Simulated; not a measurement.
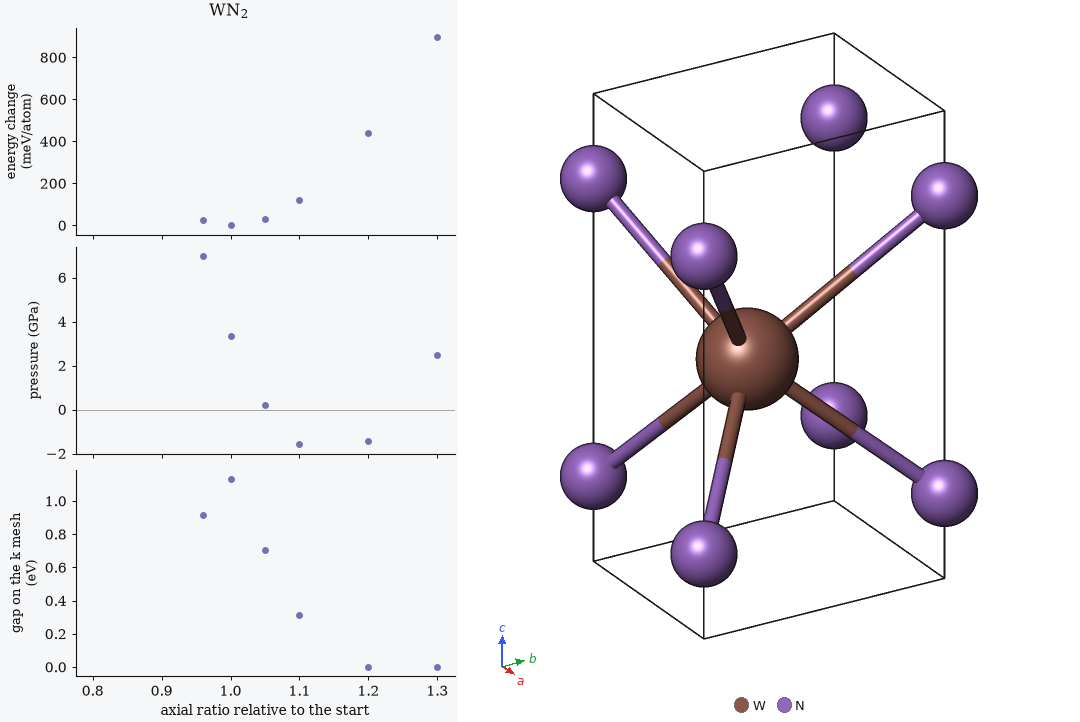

The plot gives the computed energy change, pressure and gap on the k mesh against relative axial ratio for WN₂, space group P-6m2 (No. 187). The cell is drawn beside the plot.

The given structure:
```xyz
3
Lattice="2.9164 0.0000 0.0000 -1.4582 2.5257 0.0000 0.0000 0.0000 3.9011" Properties=species:S:1:pos:R:3 pbc="T T T"
W     1.4582    0.8419    1.9506
N     2.9164    0.0000    3.1921
N     2.9164    0.0000    0.7090
```

Method: deformation of a crystal at fixed volume, lengths along the axis scaled against those across it, fractional coordinates fixed, by plane-wave density functional theory with PAW datasets, free energies less that of the undisturbed cell, pressure positive in compression; scalar-relativistic. Level: PBE, no spin polarisation.

| setting | value |
| --- | --- |
| wave cutoff | 420 eV |
| k mesh | 12×12×8 |
| occupations | Gaussian |
| smearing width | 0.05 eV |
| k shift | (0, 0, 0) (mesh steps) |
| start | as given |
| path | axial |
| axis direction | (0, 0, 1) (Cartesian unit vector) |

The points at relative axial ratio 0.80, 0.85 and 0.92 are left out of the plot. What values does the calculation give there?

```tsv
axial ratio relative to the start	energy change (meV/atom)	pressure (GPa)	gap on the k mesh (eV)
0.80	702	33.1	0.000
0.85	389	23.3	0.000
0.92	103	11.8	0.560
```

Caveats: gap closes along the scan on a mesh chosen for the insulator; reference crystal is not relaxed; the atomic fractions, and in a volume scan the shape, are frozen while scaling, which makes layered, chain and framework solids too stiff.

Run times: 9 of the runs behind this (PBE single point; inputs of 3 atoms) took 1.8 to 2.7 s of wall time each (median 2 s), on one thread of Intel Xeon 6975P-C (Granite Rapids). Launch command: `dft run input.yaml --threads 1 --pin off --max-ram 2560MiB --backend cpu --events-out ev --progress --plain --runs-dir out`. The hosts were shared with other jobs. The program was a development build.
